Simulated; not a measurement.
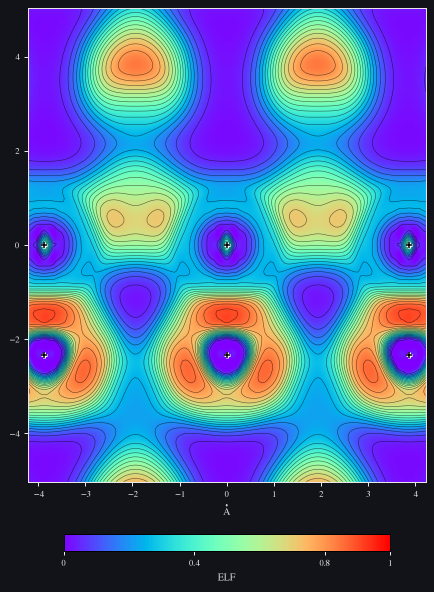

The ELF on a plane through atoms (crosses mark nuclei in the plane).

All numbers below come from DFT, PBEsol, PAW with the program's default frozen-core files, scalar-relativistic.

Candidates:
A. GaP, a = 3.87 Å, b = 3.87 Å, c = 9.35 Å, α = 90.00°, β = 90.00°, γ = 120.00°. Space group R3m; changed on purpose from its base cell (equal xy, yz and zx shear strains of -1 %, PAW files).
B. WC, a = 2.96 Å, b = 2.96 Å, c = 2.83 Å, α = 90.00°, β = 90.00°, γ = 120.00°. Space group P-6m2; changed on purpose from its base cell (equal xx and yy strain of +2 %, PAW files); computed pressure about −15 GPa in this cell.
C. NbN, a = 2.91 Å, b = 2.91 Å, c = 5.54 Å, α = 90.00°, β = 90.00°, γ = 120.00°. Space group P6₃/mmc; changed on purpose from its base cell (equal xx and yy strain of -2 %, PAW files); computed pressure about 11 GPa in this cell.

**Which system is this?**

Candidate A: GaP on the (100) plane of the conventional cell, which holds Ga and P. Ga–P (2.34 Å): the ELF peaks at about 0.90 in the valence shell of P, 0.8 Å from its nucleus, and is about 0.75 at the midpoint.

Time and hardware: 3 timed runs behind this (inputs of 2 to 4 atoms) took 7.2 to 16 s of wall time each, on one thread of Arm Neoverse V1. Launch command of the longest: `dft run input.yaml --threads 1 --pin off --max-ram 3072MiB --backend cpu --events-out ev --progress --plain --runs-dir out`. The hosts were shared with other jobs. The program was a development build.
